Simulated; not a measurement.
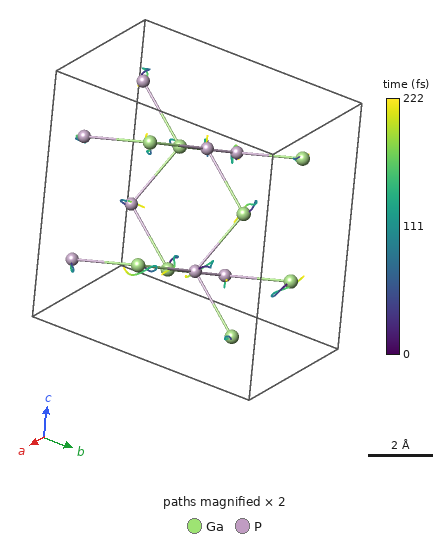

Molecular dynamics of a 16-atom cell of GaP (set up in P6_3mc), 222 fs long. Lines trace each atom's path, coloured by time; spheres stand at the starting positions. The excursions are magnified 2 times. Seen slightly off an axis in the simulation cell.

These are results of an electronic-structure code, DFT PBE, scalar-relativistic, plane waves, PAW, not measurements. Set-up: plane-wave cutoff 420 eV; k-point mesh 2 × 2 × 2; Fermi-Dirac smearing 0.0689 eV; volume 1.02 times that of the reference cell; Nosé-Hoover thermostat (NVT); set temperature 800 K; time step 3 fs.

> How do the atoms move?

In the second half of the run the atoms are, in the root-mean-square, this far from where they began (common drift taken out): Ga 0.18 Å, P 0.16 Å. That is small against the typical shortest distance between atoms in the first frame, about 2.4 Å: the atoms vibrate about their sites and the arrangement holds. Over the second half the temperature averages 612 K (spread ±228 K). The potential energy in the second half lies on average 57.8 meV per atom above the first frame. The mean pressure there is 1.4 GPa.

The run took of the order of 6 core-minutes on a shared host.
